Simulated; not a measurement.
A periodic structure is given below.

```cif
data_structure
_symmetry_space_group_name_H-M 'C m'
_symmetry_Int_Tables_number 8
_cell_length_a 9.6544
_cell_length_b 6.4763
_cell_length_c 6.8267
_cell_angle_alpha 90.000
_cell_angle_beta 135.000
_cell_angle_gamma 90.000
_cell_volume 301.82
loop_
_atom_site_label
_atom_site_type_symbol
_atom_site_symmetry_multiplicity
_atom_site_Wyckoff_symbol
_atom_site_fract_x
_atom_site_fract_y
_atom_site_fract_z
_atom_site_occupancy
Sn1 Sn 2 a 0.25422 0.50000 0.99054 1
Sn2 Sn 2 a 0.26761 0.00000 0.03757 1
Sn3 Sn 4 b 0.25963 0.24249 0.52508 1
O1 O 2 a 0.73879 0.00000 0.67635 1
O2 O 2 a 0.22059 0.00000 0.68312 1
O3 O 2 a 0.30997 0.50000 0.36354 1
O4 O 2 a 0.78120 0.50000 0.35286 1
O5 O 4 b 0.06701 0.25141 0.84421 1
O6 O 4 b 0.45488 0.25064 0.18911 1
H1 H 2 a 0.45623 0.50000 0.49294 1
```

Question: Describe what this structure looks like.

Answer: The formula is Sn$_{4}$HO$_{8}$. The symmetry is that of Cm (No. 8), on a base-centred monoclinic lattice. In the cell are 8 Sn, 2 H, 16 O, which makes 2 formula units. Each Sn atom is coordinated by six O in a distorted octahedral arrangement at 2.04 to 2.23 Å. The coordination shell of H holds one O at 1.01 Å. With all contacts inside bonding distance counted, the coordination numbers are O 3 to 4 (mean 3.1). The bonds build a three-dimensional framework.

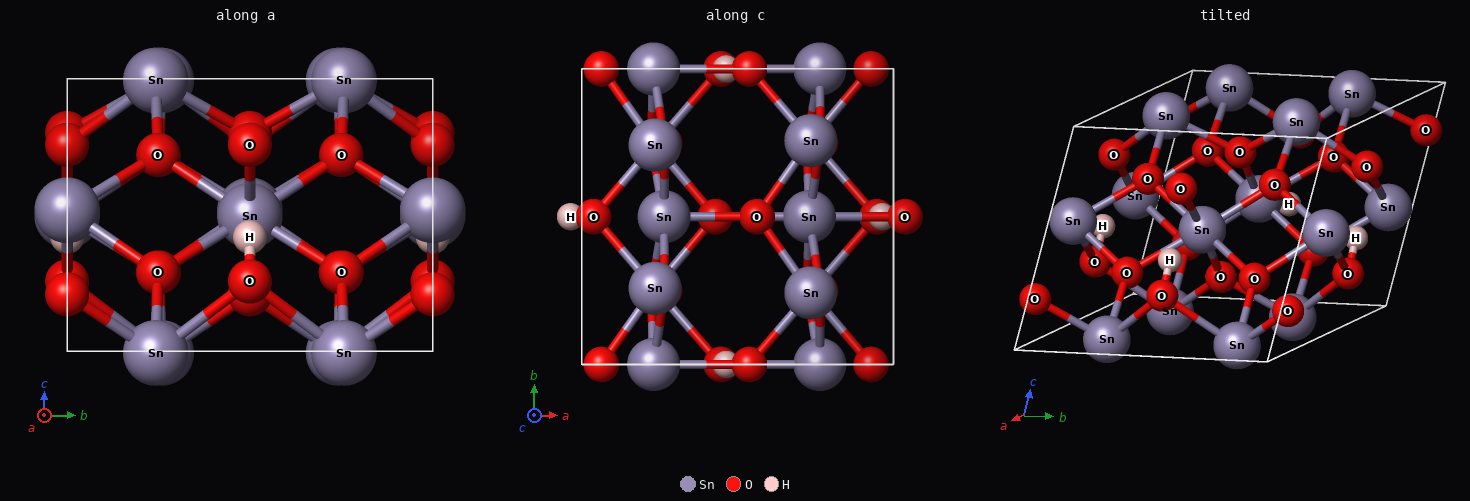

Structure drawing (ball-and-stick), viewed along the a axis, along the c axis and slightly off an axis. One conventional unit cell is outlined, and atoms on its boundary appear in each equivalent place.

The cell started as a structure listed in the Materials Project, repeated into a supercell with a point defect put in. Later steps of the study changed the cell or its atoms. The atoms were relaxed in a fixed cell with DFT PBE, scalar-relativistic, plane waves, PAW.

Timing: a run of the PBE relaxation behind this (13 atoms in its input) took 21 s of wall time on 4 threads of Intel Xeon 6975P-C (Granite Rapids), with a peak memory of 0.62 GiB. The command was `dft run input.yaml --threads 4 --pin off --max-ram 8192MiB --backend cpu --events-out ev --progress --plain --runs-dir out`. The host was shared, so the time is rough. The program was a development build.
